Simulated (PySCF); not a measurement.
**Run report: TaSe₂, charges calculation**

System: TaSe₂ (R3m, 3 atoms in the cell).
Method: Kohn-Sham DFT of a periodic cell in Gaussian orbitals, PBE0(a), DZVP-MOLOPT-HYB/GTH-HYB (UZH), no spin polarisation (PySCF 2.14.0).

The structure derives from a Materials Project entry. It belongs to a series of runs on one base structure; here: exact exchange share = 0.1.

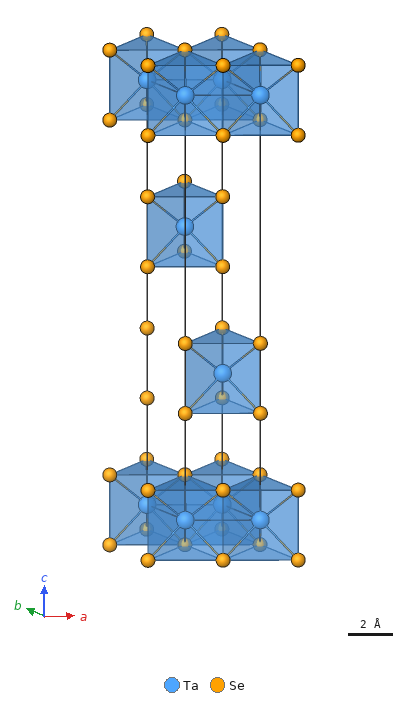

Fig. 1: The input geometry (polyhedral view of the cell 3 times as large as that of the calculation, set on its symmetry axes, seen at an oblique angle; polyhedra are completed across the faces of the cell). An atom can appear more than once, as a periodic image.

Results in brief

| quantity | value |
| --- | --- |
| outcome | converged |
| space group (tolerance 0.01 Å) | R3m (160) |
| electrons treated | 25 |
| free energy | −2099.4589 eV |
| total energy | −2099.4278 eV |
| Fermi energy | 8.060 eV |
| gap on the k-point mesh | none (metallic) |
| hardware | 4 threads of Arm Neoverse V2, 24 GiB of memory available, shared host |
| wall time | 3.7 min (CPU time 14 min) |
| peak memory | 5 GiB |

Notes

Points of doubt noted for this run: coarse mesh; mesh coarse for exact exchange. Spin–orbit coupling is left out, which matters for Ta. The k-point mesh may be coarse for a cell of this size, so the results may not be converged.

Input
```python
import json
import numpy as np
from pyscf.pbc import gto, scf, dft, df
from pyscf.pbc.tools import pyscf_ase
import spglib
from ase import Atoms
from ase.io import read

conv = read('TaSe2.cif')
a, x, z = spglib.find_primitive((conv.cell[:], conv.get_scaled_positions(), conv.numbers), symprec=1e-4)
atoms = Atoms(z, cell=a, scaled_positions=x, pbc=True)
cell = pyscf_ase.cell_from_ase(atoms)
cell.basis = {'Se': 'DZVP-MOLOPT-HYB-GTH-q6', 'Ta': 'DZVP-MOLOPT-HYB-GTH-q13'}
cell.pseudo = {'Se': 'GTH-HYB-q6', 'Ta': 'GTH-HYB-q13'}
cell.ke_cutoff = 98  # hartree
cell.exp_to_discard = 0.02
cell.precision = 1e-08
cell.max_memory = 5040  # MB
cell.verbose = 4
cell.build()

res = {}
kpts = cell.make_kpts([2, 2, 2])
mf = dft.KRKS(cell, kpts, xc='0.1*HF + 0.9*GGA_X_PBE, GGA_C_PBE', exxdiv='ewald')
mf = mf.density_fit()
mf.with_df._cderi = 'cderi.h5'  # three-centre integrals saved by an earlier run on this cell, basis and mesh
mf.grids = dft.gen_grid.UniformGrids(cell)
mf = mf.smearing(sigma=0.00183747, method='fermi')  # hartree
mf.conv_tol = 1e-07
mf.max_cycle = 60

mf.kernel()
res.update(converged=bool(mf.converged), e_tot=mf.e_tot, nelec=cell.nelectron, nao=cell.nao, mesh=list(map(int, cell.mesh)), a=cell.lattice_vectors().tolist(), coords=cell.atom_coords().tolist(),
           mo_energy=[np.real(x).tolist() for x in mf.mo_energy], mo_occ=[np.real(x).tolist() for x in mf.mo_occ])
res.update(e_free=mf.e_free, e_zero=mf.e_zero)
res.update(kpts=cell.get_scaled_kpts(kpts).tolist())
res['parts'] = {k: float(np.real(v)) for k, v in mf.scf_summary.items() if np.isscalar(v)}
json.dump(res, open('results.json', 'w'))
if not mf.converged:
    raise SystemExit('SCF not converged')

print('levels (eV)')
for i, kp in enumerate(res['kpts'][:40]):
    print('k %7.4f %7.4f %7.4f  ' % tuple(kp), ' '.join('%.3f' % (x * 27.211386) for x in res['mo_energy'][i][:18]))

# Mulliken populations
dm, s = np.asarray(mf.make_rdm1()), np.asarray(mf.get_ovlp())
sites = cell.aoslice_by_atom()[:, 2:]
tot = np.einsum('kij,kji->i', dm, s).real / len(kpts)
res['mulliken'] = [cell.atom_charge(i) - tot[a0:a1].sum() for i, (a0, a1) in enumerate(sites)]
print('Mulliken charges', np.round(res['mulliken'], 5))
res['meta_lowdin'] = mf.mulliken_meta()[1].tolist()
res['done'] = True
json.dump(res, open('results.json', 'w'))
```

File TaSe2.cif
```
data_TaSe2
_cell_length_a 3.47180812
_cell_length_b 3.47180812
_cell_length_c 20.21780361
_cell_angle_alpha 90.00000000
_cell_angle_beta 90.00000000
_cell_angle_gamma 120.00000000
_space_group_name_H-M_alt 'R3m'
_space_group_name_Hall 'R 3 -2"'
_space_group_IT_number 160
loop_
_space_group_symop_operation_xyz
'x,y,z'
'-y,x-y,z'
'-x+y,-x,z'
'-y,-x,z'
'-x+y,y,z'
'x,x-y,z'
'x+2/3,y+1/3,z+1/3'
'-y+2/3,x-y+1/3,z+1/3'
'-x+y+2/3,-x+1/3,z+1/3'
'-y+2/3,-x+1/3,z+1/3'
'-x+y+2/3,y+1/3,z+1/3'
'x+2/3,x-y+1/3,z+1/3'
'x+1/3,y+2/3,z+2/3'
'-y+1/3,x-y+2/3,z+2/3'
'-x+y+1/3,-x+2/3,z+2/3'
'-y+1/3,-x+2/3,z+2/3'
'-x+y+1/3,y+2/3,z+2/3'
'x+1/3,x-y+2/3,z+2/3'
loop_
_atom_site_label
_atom_site_type_symbol
_atom_site_symmetry_multiplicity
_atom_site_Wyckoff_symbol
_atom_site_fract_x
_atom_site_fract_y
_atom_site_fract_z
_atom_site_occupancy
Ta1 Ta 3 a 0.6666666667 0.3333333333 0.3332712633 1
Se1 Se 3 a 0.3333333333 0.6666666667 0.2508377267 1
Se2 Se 3 a 0.6666666667 0.3333333333 0.0822243433 1
```

Launched with:
```bash
OMP_NUM_THREADS=4 python -u run.py > log
```

Log
```
UserWarning: Electron number 25 and spin 0 are not consistent in cell

  warnings.warn('Electron number %d and spin %d are not consistent '
Discarded 0 diffused primitive functions, 0 contracted functions

PySCF version 2.14.0

[INPUT] verbose = 4
[INPUT] num. atoms = 3
[INPUT] num. electrons = 25
[INPUT] charge = 0
[INPUT] spin (= nelec alpha-beta = 2S) = 0
[INPUT] symmetry False subgroup None
[INPUT] Mole.unit = angstrom
[INPUT] Symbol           X                Y                Z      unit          X                Y                Z       unit  Magmom
[INPUT]  1 Ta     0.000000000000  -0.000000000000  20.216548690930 AA    0.000000000000  -0.000000000000  38.203740209792 Bohr   0.0
[INPUT]  2 Se     0.000000000000  -0.000000000000  11.810655767073 AA    0.000000000000  -0.000000000000  22.318904751284 Bohr   0.0
[INPUT]  3 Se    -0.000000000000   0.000000000000  15.140931365475 AA   -0.000000000000   0.000000000000  28.612213551584 Bohr   0.0

nuclear repulsion = -49.2161158283494
number of shells = 10
number of NR pGTOs = 168
number of NR cGTOs = 52
basis = {'Se': 'DZVP-MOLOPT-HYB-GTH-q6', 'Ta': 'DZVP-MOLOPT-HYB-GTH-q13'}
ecp = {}
lattice vectors  a1 [3.280383252, 1.893930154, 12.735370554]
                 a2 [-3.280383252, 1.893930154, 12.735370554]
                 a3 [0.000000000, -3.787860307, 12.735370554]
dimension = 3
low_dim_ft_type = None
Cell volume = 474.735
exp_to_discard = 0.02
rcut = 32.78679830321154 (nimgs = [6 6 6])
precision = 1e-08
pseudo = {'Se': 'GTH-HYB-q6', 'Ta': 'GTH-HYB-q13'}
ke_cutoff = 98
    = [61 61 61] mesh (226981 PWs)

******** <class 'pyscf.pbc.scf.smearing.SmearingKRKS'> ********
method = SmearingKRKS
initial guess = minao
damping factor = 0
level_shift factor = 0
DIIS = <class 'pyscf.scf.diis.CDIIS'>
diis_start_cycle = 1
diis_space = 8
diis_damp = 0
SCF conv_tol = 1e-07
SCF conv_tol_grad = None
SCF max_cycles = 60
direct_scf = True
direct_scf_tol = 1e-13

******** PBC SCF flags ********
N kpts = 8
Exchange divergence treatment (exxdiv) = ewald
    madelung (= occupied orbital energy shift) = 0.14222429452657792
    Total energy shift due to Ewald probe charge = -1/2 * Nelec*madelung = -1.77780368158
Smearing method = fermi
DF object = <pyscf.pbc.df.df.GDF object>
XC functionals = 0.1*HF + 0.9*GGA_X_PBE, GGA_C_PBE
small_rho_cutoff = 0
Uniform grid, mesh = [61 61 61]
Set gradient conv threshold to 0.000316228

******** <class 'pyscf.pbc.df.rsdf_builder._RSNucBuilder'> ********
mesh = [21 21 21] (9261 PWs)
ke_cutoff = 11.181308978893778
omega = 0.4131734447353982
exclude_d_aux = False
exclude_dd_block = True
j2c_eig_always = False
has_long_range = True
nelec by numeric integration = 24.99999999999953
init E= -71.4907977994827
    sigma = 0.00183747  Optimized mu = 0.238609967287  entropy = 0.840668220685
nelec by numeric integration = 24.99999999999993
    Total E(T) = -63.4433312230497  Free energy = -63.4448759256852  E0 = -63.4441035743674
cycle= 1 E= -63.4433312230497  delta_E= 8.05  |g|= 17.1  |ddm|= 21.2
    sigma = 0.00183747  Optimized mu = 0.47674537952  entropy = 0.998531834019
nelec by numeric integration = 25.00000000000031
    Total E(T) = -5.79817524265033  Free energy = -5.80001001493939  E0 = -5.79909262879486
cycle= 2 E= -5.79817524265033  delta_E= 57.6  |g|= 32.3  |ddm|=  111
    sigma = 0.00183747  Optimized mu = 0.288526735004  entropy = 0.711918791509
nelec by numeric integration = 24.999999999999922
    Total E(T) = -75.7183389934086  Free energy = -75.7196471228305  E0 = -75.7189930581195
cycle= 3 E= -75.7183389934086  delta_E= -69.9  |g|= 5.31  |ddm|=  108
    sigma = 0.00183747  Optimized mu = 0.320040062585  entropy = 0.576463200636
nelec by numeric integration = 24.999999999999925
    Total E(T) = -76.1617745844728  Free energy = -76.1628338183101  E0 = -76.1623042013914
cycle= 4 E= -76.1617745844728  delta_E= -0.443  |g|= 4.99  |ddm|= 12.6
    sigma = 0.00183747  Optimized mu = 0.315483425864  entropy = 1.06049631002
nelec by numeric integration = 24.999999999999936
    Total E(T) = -76.4303705182714  Free energy = -76.4323191484262  E0 = -76.4313448333488
cycle= 5 E= -76.4303705182714  delta_E= -0.269  |g|= 4.89  |ddm|= 7.35
    sigma = 0.00183747  Optimized mu = 0.286927306528  entropy = 0.934877190562
nelec by numeric integration = 24.99999999999994
    Total E(T) = -77.0498189333724  Free energy = -77.0515367421637  E0 = -77.0506778377681
cycle= 6 E= -77.0498189333724  delta_E= -0.619  |g|= 1.88  |ddm|= 5.42
    sigma = 0.00183747  Optimized mu = 0.291779806106  entropy = 0.986180850503
nelec by numeric integration = 24.999999999999936
    Total E(T) = -77.1472227125335  Free energy = -77.1490347902608  E0 = -77.1481287513972
cycle= 7 E= -77.1472227125335  delta_E= -0.0974  |g|= 1.14  |ddm|= 2.23
    sigma = 0.00183747  Optimized mu = 0.294109958181  entropy = 0.792163967001
nelec by numeric integration = 24.999999999999936
    Total E(T) = -77.1508995845323  Free energy = -77.1523551620568  E0 = -77.1516273732946
cycle= 8 E= -77.1508995845323  delta_E= -0.00368  |g|= 1.78  |ddm|= 0.983
    sigma = 0.00183747  Optimized mu = 0.295042441795  entropy = 0.709599760705
nelec by numeric integration = 24.999999999999936
    Total E(T) = -77.1522988771717  Free energy = -77.153602745444  E0 = -77.1529508113079
cycle= 9 E= -77.1522988771717  delta_E= -0.0014  |g|= 0.722  |ddm|= 0.553
    sigma = 0.00183747  Optimized mu = 0.295874157261  entropy = 0.654576760984
nelec by numeric integration = 24.999999999999936
    Total E(T) = -77.1524566456788  Free energy = -77.1536594108399  E0 = -77.1530580282593
cycle= 10 E= -77.1524566456788  delta_E= -0.000158  |g|= 0.162  |ddm|= 0.194
    sigma = 0.00183747  Optimized mu = 0.296162641955  entropy = 0.632241515217
nelec by numeric integration = 24.99999999999994
    Total E(T) = -77.1525292922953  Free energy = -77.1536910171123  E0 = -77.1531101547038
cycle= 11 E= -77.1525292922953  delta_E= -7.26e-05  |g|= 0.00932  |ddm|= 0.0603
    sigma = 0.00183747  Optimized mu = 0.296201520397  entropy = 0.623156481783
nelec by numeric integration = 24.999999999999943
    Total E(T) = -77.1525464612819  Free energy = -77.1536914926225  E0 = -77.1531189769522
cycle= 12 E= -77.1525464612819  delta_E= -1.72e-05  |g|= 0.000763  |ddm|= 0.0134
    sigma = 0.00183747  Optimized mu = 0.296192779693  entropy = 0.622291209049
nelec by numeric integration = 24.999999999999943
    Total E(T) = -77.152548080644  Free energy = -77.1536915220719  E0 = -77.153119801358
cycle= 13 E= -77.152548080644  delta_E= -1.62e-06  |g|= 0.000164  |ddm|= 0.00168
    sigma = 0.00183747  Optimized mu = 0.296199385739  entropy = 0.621431052755
nelec by numeric integration = 24.99999999999994
    Total E(T) = -77.152549664254  Free energy = -77.1536915251705  E0 = -77.1531205947122
cycle= 14 E= -77.152549664254  delta_E= -1.58e-06  |g|= 1.8e-05  |ddm|= 0.00119
    sigma = 0.00183747  Optimized mu = 0.296200714853  entropy = 0.621269281618
nelec by numeric integration = 24.999999999999943
    Total E(T) = -77.1525499615883  Free energy = -77.1536915252552  E0 = -77.1531207434217
cycle= 15 E= -77.1525499615883  delta_E= -2.97e-07  |g|= 3.21e-06  |ddm|= 0.000226
    sigma = 0.00183747  Optimized mu = 0.296200815589  entropy = 0.621255197119
nelec by numeric integration = 24.999999999999943
    Total E(T) = -77.1525499874729  Free energy = -77.15369152526  E0 = -77.1531207563664
cycle= 16 E= -77.1525499874729  delta_E= -2.59e-08  |g|= 2.18e-06  |ddm|= 4.83e-05
    sigma = 0.00183747  Optimized mu = 0.29620096436  entropy = 0.62124283805
```

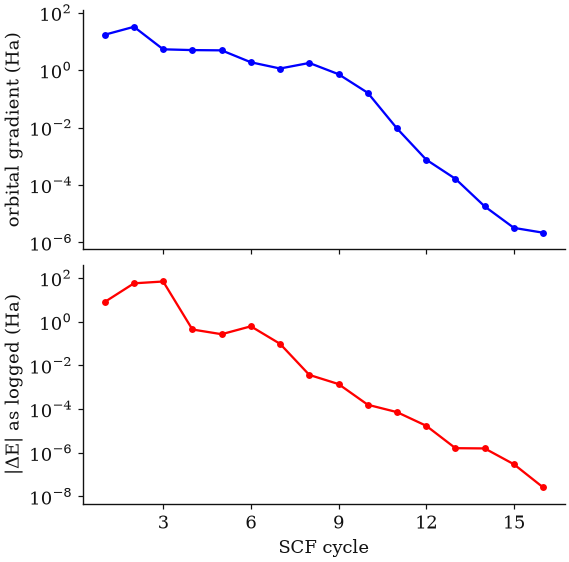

Fig. 2: Convergence of the self-consistent field: orbital gradient and size of the energy change against the SCF cycle. The residual falls almost steadily, with no more than small rises.

```
nelec by numeric integration = 24.999999999999936
    Total E(T) = -77.1525500101946  Free energy = -77.1536915252723  E0 = -77.1531207677334
Extra cycle  E= -77.1525500101946  delta_E= -2.27e-08  |g|= 6.66e-06  |ddm|= 0.000105
converged SCF energy = -77.1525500101946
levels (eV)
k  0.0000  0.0000  0.0000   -61.090 -27.415 -27.324 -27.324 -6.433 -4.980 2.110 6.090 6.090 7.135 7.135 7.643 9.179 11.912 11.912 12.126 12.126 12.965
k -0.0000 -0.0000  0.5000   -61.081 -27.545 -27.378 -27.377 -4.788 -4.407 2.308 3.708 4.292 5.443 6.786 7.157 7.901 12.041 12.311 13.044 13.500 13.893
k  0.0000  0.5000  0.0000   -61.081 -27.545 -27.378 -27.377 -4.788 -4.407 2.308 3.708 4.292 5.443 6.786 7.157 7.901 12.041 12.311 13.044 13.500 13.893
k -0.0000  0.5000  0.5000   -61.081 -27.545 -27.379 -27.377 -4.729 -4.479 2.395 3.587 4.562 5.522 6.313 7.005 8.086 12.012 12.371 12.748 13.887 14.327
k  0.5000 -0.0000 -0.0000   -61.081 -27.545 -27.378 -27.377 -4.788 -4.407 2.308 3.708 4.292 5.443 6.786 7.157 7.901 12.041 12.311 13.044 13.500 13.893
k  0.5000 -0.0000  0.5000   -61.081 -27.545 -27.379 -27.377 -4.729 -4.479 2.395 3.587 4.562 5.522 6.313 7.005 8.086 12.012 12.371 12.748 13.887 14.327
k  0.5000  0.5000 -0.0000   -61.081 -27.545 -27.379 -27.377 -4.729 -4.479 2.395 3.587 4.562 5.522 6.313 7.005 8.086 12.012 12.371 12.748 13.887 14.327
k  0.5000  0.5000  0.5000   -61.090 -27.415 -27.324 -27.324 -6.284 -5.233 2.937 5.724 6.070 6.070 7.170 7.170 9.975 11.980 11.980 12.020 12.020 13.699
Mulliken charges [ 0.01441 -0.01379 -0.00061]
 ** Mulliken pop on meta-lowdin orthogonal AOs **
 ** Mulliken pop  **
pop of  0 Ta 5s           1.78158
pop of  0 Ta 6s           1.51963
pop of  0 Ta 7s           0.09762
pop of  0 Ta 5px          1.85270
pop of  0 Ta 5py          1.85271
pop of  0 Ta 5pz          1.85184
pop of  0 Ta 6px          0.39374
pop of  0 Ta 6py          0.39375
pop of  0 Ta 6pz          0.38265
pop of  0 Ta 5dxy         0.62928
pop of  0 Ta 5dyz         0.81428
pop of  0 Ta 5dz^2        0.49410
pop of  0 Ta 5dxz         0.81428
pop of  0 Ta 5dx2-y2      0.62929
pop of  0 Ta 6dxy         0.03699
pop of  0 Ta 6dyz         0.06771
pop of  0 Ta 6dz^2        0.07186
pop of  0 Ta 6dxz         0.06771
pop of  0 Ta 6dx2-y2      0.03699
pop of  0 Ta 5f-3         0.00745
pop of  0 Ta 5f-2         0.00954
pop of  0 Ta 5f-1         0.01403
pop of  0 Ta 5f+0         0.01324
pop of  0 Ta 5f+1         0.01403
pop of  0 Ta 5f+2         0.00954
pop of  0 Ta 5f+3         0.02424
pop of  1 Se 4s           1.87487
pop of  1 Se 5s           0.04426
pop of  1 Se 4px          0.95600
pop of  1 Se 4py          0.95600
pop of  1 Se 4pz          0.99809
pop of  1 Se 5px          0.18941
pop of  1 Se 5py          0.18941
pop of  1 Se 5pz          0.27249
pop of  1 Se 4dxy         0.01300
pop of  1 Se 4dyz         0.01935
pop of  1 Se 4dz^2        0.01991
pop of  1 Se 4dxz         0.01935
pop of  1 Se 4dx2-y2      0.01300
pop of  2 Se 4s           1.87484
pop of  2 Se 5s           0.04292
pop of  2 Se 4px          0.95195
pop of  2 Se 4py          0.95195
pop of  2 Se 4pz          1.00416
pop of  2 Se 5px          0.18869
pop of  2 Se 5py          0.18869
pop of  2 Se 5pz          0.25981
pop of  2 Se 4dxy         0.01357
pop of  2 Se 4dyz         0.02266
pop of  2 Se 4dz^2        0.01862
pop of  2 Se 4dxz         0.02266
pop of  2 Se 4dx2-y2      0.01357
 ** Mulliken atomic charges  **
charge of    0Ta =     -0.88078
charge of    1Se =      0.43487
charge of    2Se =      0.44591
```
